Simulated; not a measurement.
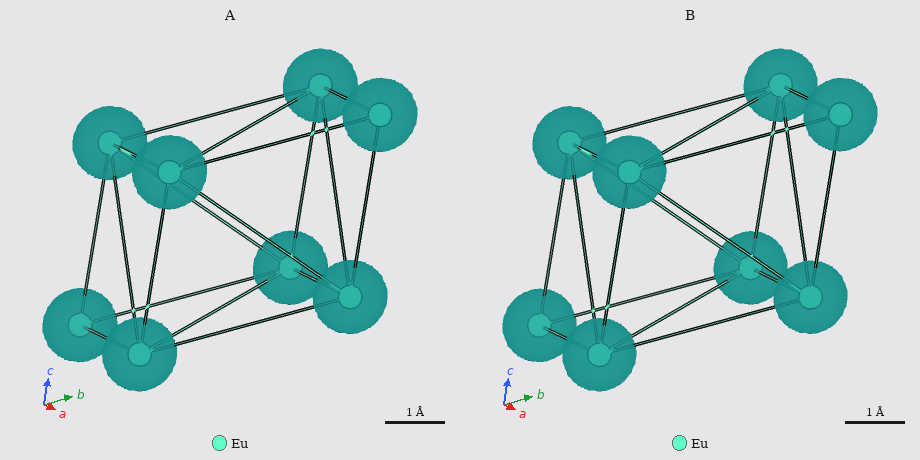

The picture shows: Eu. Spin density of two self-consistent states of the same cell, at +1.5 (teal) and −1.5 e/Å³ (pink).

Space group Fm-3m; a cell that goes back to a database of computed crystals (as listed there, or changed since), not necessarily the ambient phase; no Hubbard U on the f states and no spin–orbit coupling; spin-polarised.

Theory: DFT, PBE, PAW with the program's default frozen-core files, scalar-relativistic.

Question: Describe the two states. Which lies lower in energy?

Answer: State A: parallel main moments, as they must be, since the calculation's own cell holds one magnetic site; Eu: +7.1 μB in one cell of 1 atoms. State B: parallel main moments, as they must be, since the calculation's own cell holds one magnetic site; Eu: +5.9 μB in one cell of 1 atoms. State A lies lower by 913 meV per atom.

Cost: of two timed runs behind this, the shorter took 6.2 s of wall time and the longer 7.8 s, on one thread of Arm Neoverse V1. The hosts were shared with other jobs. The program was a development build.
